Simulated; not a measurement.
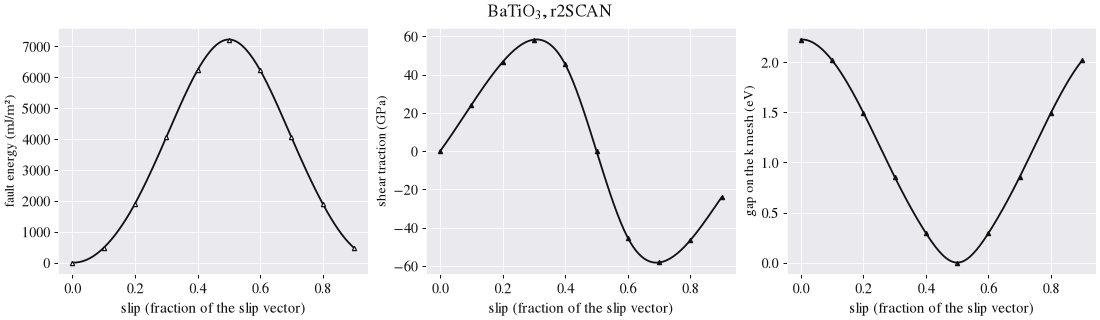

Plotted: fault energy, shear traction and gap on the k mesh against slip for BaTiO₃, space group Pm-3m (No. 221).

The given structure:
```xyz
15
Lattice="-3.9940 0.0000 0.0000 0.0000 -3.9940 0.0000 0.0000 0.0000 11.9823" Properties=species:S:1:pos:R:3 pbc="T T T"
Ba    0.0000   -3.9940   10.9836
Ba    0.0000   -3.9940    2.9954
Ba    0.0000   -3.9940    6.9895
Ti   -1.9970   -1.9970    0.9983
Ti   -1.9970   -1.9970    4.9924
Ti   -1.9970   -1.9970    8.9865
O    -1.9970   -1.9970    2.9954
O    -1.9970   -1.9970    6.9895
O    -1.9970   -1.9970   10.9836
O    -1.9970    0.0000    0.9983
O    -1.9970    0.0000    4.9924
O    -1.9970    0.0000    8.9865
O    -3.9940   -1.9970    0.9983
O    -3.9940   -1.9970    4.9924
O    -3.9940   -1.9970    8.9865
```

How it was computed, with an electronic-structure code: rigid slide of a crystal across a plane by tilting cell vector c, one fault a cell, unrelaxed, by plane-wave density functional theory with PAW datasets, free energies less that of the undisturbed cell; scalar-relativistic. Level: r2SCAN, no spin polarisation.

- wave cutoff: 500 eV
- k mesh: 7×7×3
- occupations: Gaussian
- smearing width: 0.05 eV
- k shift: (0, 0, 0) (mesh steps)
- start: relaxed
- height of the cut: 0 (fraction of cell vector c)
- slip vector: (1, 0) (multiples of cell vectors a and b)

The points at slip 0.6, 0.7, 0.8 and 0.9 follow from computed ones by symmetry.

**How high is the barrier to slip, and is there a metastable fault?**

The highest fault energy among the points, a lower bound to the barrier to rigid slip along this vector, is 7220 mJ/m² at slip 0.5; no local minimum, hence no metastable fault, shows among the points.

**What does the shear traction do across the range?**

It goes from 0 GPa at slip 0.0 to −24 GPa at 0.9, not monotonically, with a high of 58 GPa at 0.3 and a low of −58 GPa at 0.7.

Limits of the calculation: gap closes along the scan on a mesh chosen for the insulator; no spin polarisation, a magnetic state may lie lower; odd k mesh can miss points on the zone edge.

The computed values:

| slip (fraction of the slip vector) | fault energy (mJ/m²) | shear traction (GPa) | gap on the k mesh (eV) |
| --- | --- | --- | --- |
| 0.0 | 0.0 | 0 | 2.227 |
| 0.1 | 481.4 | 24 | 2.020 |
| 0.2 | 1910.5 | 47 | 1.497 |
| 0.3 | 4061.1 | 58 | 0.856 |
| 0.4 | 6233.5 | 45 | 0.295 |
| 0.5 | 7224.3 | 0 | 0.000 |
| 0.6 | 6233.5 | −45 | 0.295 |
| 0.7 | 4061.1 | −58 | 0.856 |
| 0.8 | 1910.5 | −47 | 1.497 |
| 0.9 | 481.4 | −24 | 2.020 |

Time and hardware: 5 of the runs behind this (r2SCAN single point; inputs of 15 atoms) took 20 s to 1.7 min of wall time each (median 83 s), on 2 threads of Arm Neoverse V1. Launch command: `dft run input.yaml --threads 2 --pin off --max-ram 5120MiB --backend cpu --events-out ev --progress --plain --runs-dir out`. The hosts were shared with other jobs. The program was a development build.
